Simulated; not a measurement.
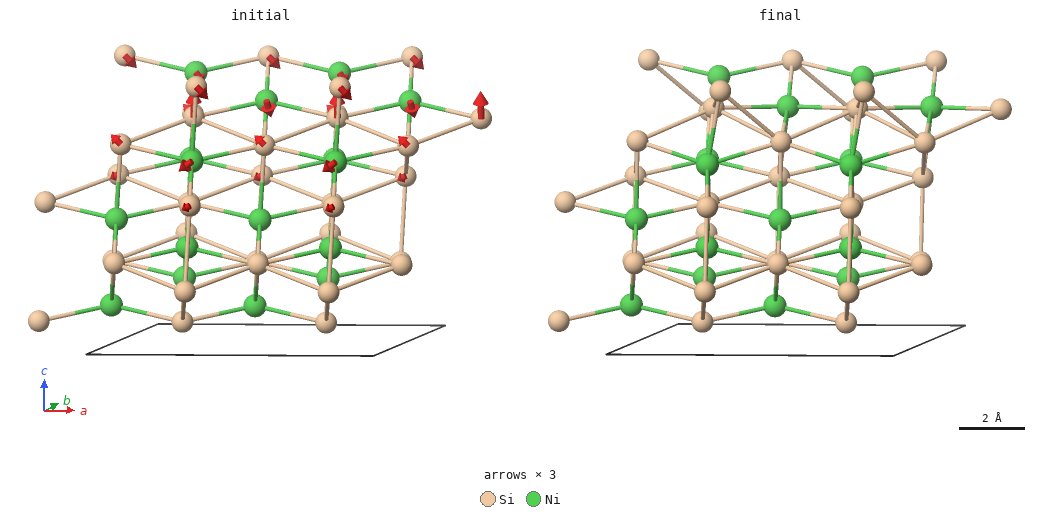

The structure of a slab of composition SiNi (cut from the Pmmn phase) before (left) and after (right) a constrained relaxation, at one scale. The red arrows give the displacements, 3 times their true length.

The picture is a ball-and-stick view of the 2 × 1 repeat of the cell, outlined in the plane, without the vacuum (origin shifted), seen slightly off an axis.

Case: clean slab, lower half held. The slab is the (1 1 1) face of SiNi. 8 atoms are held fixed.

The calculation used an electronic-structure code, DFT PBE, scalar-relativistic, plane waves, PAW.

The input:
```yaml
crystal:
  lattice:
    - [4.4666959248, 0.0, 0.0]
    - [2.0898574141, 5.2101446734, 0.0]
    - [0.0, 0.0, 24.4262818016]
  atoms:
    - { symbol: Si, position: [0.5577938508, 0.9451364438, 0.3479858322] }
    - { symbol: Ni, position: [0.9868887496, 0.0966833984, 0.3632837789] }
    - { symbol: Ni, position: [0.366328196, 0.354359989, 0.3892950093] }
    - { symbol: Si, position: [0.7954230948, 0.5059069435, 0.404592956] }
    - { symbol: Si, position: [0.1755328327, 0.7621509063, 0.4304595694] }
    - { symbol: Ni, position: [0.6046277315, 0.9136978608, 0.4457575162] }
    - { symbol: Ni, position: [0.9840671779, 0.1713744514, 0.4717687466] }
    - { symbol: Si, position: [0.4131620767, 0.322921406, 0.4870666933] }
    - { symbol: Si, position: [0.7932718146, 0.5791653687, 0.5129333067] }
    - { symbol: Ni, position: [0.2223667134, 0.7307123233, 0.5282312534] }
    - { symbol: Ni, position: [0.6018061598, 0.9883889139, 0.5542424838] }
    - { symbol: Si, position: [0.0309010586, 0.1399358684, 0.5695404306] }
    - { symbol: Si, position: [0.4110107965, 0.3961798312, 0.595407044] }
    - { symbol: Ni, position: [0.8401056953, 0.5477267857, 0.6107049907] }
    - { symbol: Ni, position: [0.2195451417, 0.8054033763, 0.6367162211] }
    - { symbol: Si, position: [0.6486400405, 0.9569503309, 0.6520141678] }
basis:
  ecutwfc: 420
kpoints:
  mp_grid: { grid: [7, 6, 1] }
hamiltonian:
  xc: pbe
scf:
  occupations: { method: gaussian, width: 0.1 }
output:
  forces: true
  eigenvalues: true
relax:
  adjacent_minimum: "off"
  f_tol: 0.03
  max_steps: 70
  constraints: [{ sites: [0, 1, 2, 3, 4, 5, 6, 7] }]
efield:
  axis: 3
  dipole_correction: true
  ramp_width: 0.04
```

Run as
```bash
dft run input.yaml --threads 4 --pin off --max-ram 10240MiB --backend cpu --events-out ev --progress --plain --runs-dir out
```

### Describe what moved and what it gained.

The largest move is that of Si13, 0.30 Å at 9° to the normal (+c side). By element the largest moves are Si 0.30 Å, Ni 0.21 Å. The lattice vectors keep their values. Among the contacts that change: Si12–Si16 3.055 → 2.753 Å, Ni10–Si13 2.398 → 2.678 Å, Si13–Si16 2.678 → 2.447 Å, Ni11–Si13 2.351 → 2.478 Å. Bond angles that change, for instance: Si9–Ni14–Si13 85.6° → 100.3°, Si12–Ni15–Si13 111.4° → 125.5°, Si9–Ni11–Si13 180.0° → 167.7°. The energy falls by 0.390 eV per cell of the calculation in 6 geometry steps. The largest force component left free by the constraints goes from 1 to 0.0057 eV/Å. Cost: 7.5 min on 4 threads of Arm Neoverse V1, on a shared host, peak memory 2.1 GiB.

Limits of the set-up: an element that often carries a moment was run without spin polarisation.
